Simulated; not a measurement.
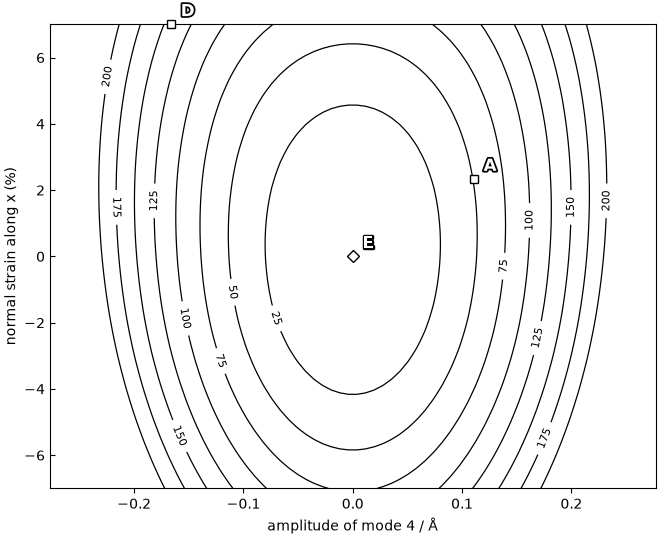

TiPd (Pm-3m, No. 221; 2 atoms in the cell). 
- The energy is mapped over a normal mode and a strain (zone-centre modes of the 2-atom cell of this scan) (x, y and z along the cube axes).
- The first coordinate is: amplitude of mode 4 (175 cm⁻¹), largest displacement in the unstrained cell; the second: normal strain along x.
- Nothing is relaxed (the pattern is fixed in fractional coordinates).
- Grid: 11 × 7 points; 42 points were computed and 35 follow by symmetry.
- Points are written as (first, second).
- All energies are given in meV per cell relative to the lowest grid point.
- Level of theory: DFT PBEsol, scalar-relativistic, plane waves, PAW. Settings: cutoff 520 eV, k-mesh 14×14×14, gaussian smearing 0.15 eV, no spin polarisation.

In the figure: contour lines labelled in meV (none above 200), lettered points. Between grid points the surface is interpolated.

Rank the lettered points by energy, lowest first.

E (0 meV), A (51 meV), D (143 meV).

What kind of point is each of A, E: minimum, saddle, maximum or slope?

A: on a slope; E: minimum. (In these two coordinates alone; a stationary point may lie a little off the grid point.)

Cost: the run behind this (2 atoms in its input) took 9.1 min of wall time on one thread of Arm Neoverse V2. Launch command: `dft run input.yaml --threads 1 --pin off --max-ram 2048MiB --backend cpu --events-out ev --progress --plain --runs-dir out`. The host was shared, and the program was a development build.
